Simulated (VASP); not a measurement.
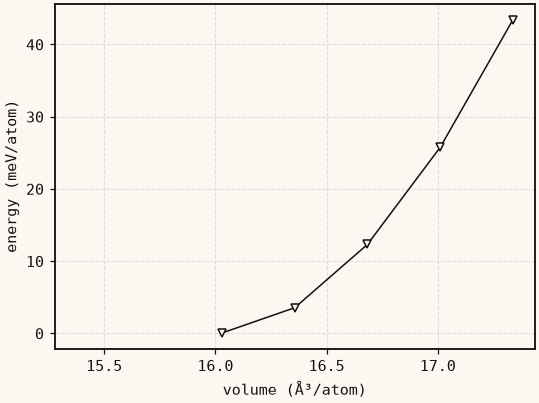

The plot gives the computed energy against volume for La₂O₃, space group P-3m1 (No. 164).

The given structure:
```yaml
crystal:
  lattice:
    - [3.93078, 0.00000, 0.00000]
    - [-1.96539, 3.40415, 0.00000]
    - [0.00000, 0.00000, 6.11195]
  atoms:
    - { symbol: La, position: [0.33333, 0.66667, 0.24624] }
    - { symbol: La, position: [0.66667, 0.33333, 0.75376] }
    - { symbol: O, position: [0.00000, 0.00000, 0.00000] }
    - { symbol: O, position: [0.33333, 0.66667, 0.64589] }
    - { symbol: O, position: [0.66667, 0.33333, 0.35411] }
```

Calculation (VASP 6.6.1): plane-wave DFT, no spin polarisation; energies at scaled volumes of the given cell, shape and fractions fixed, counted from the fit's minimum, third-order Birch-Murnaghan fit. Level: PBEsol.

k mesh 8×8×5; occupations Fermi–Dirac; smearing width 0.05 eV; potentials VASP PAW PBE potentials, recommended; wave cutoff 520 eV.

The points at volume 15.38 Å³/atom and 15.70 Å³/atom are left out of the plot. What values does the calculation give there?

```tsv
volume (Å³/atom)	energy (meV/atom)
15.38	11.20
15.70	2.36
```

Note: the atomic fractions, and in a volume scan the shape, are frozen while scaling, which makes layered, chain and framework solids too stiff.

Wall time of the runs with 5 atoms in the input: PBEsol single point, 55 s; PBEsol equation of state (7 runs), 49 s to 6.3 min each. They ran on 2 MPI ranks of Intel Xeon Platinum 8559C (Emerald Rapids). Launch command: `mpirun -np 2 vasp_std > vasp.out`. The times give a sense of scale, and aren't a controlled comparison. The hosts were shared with other jobs.
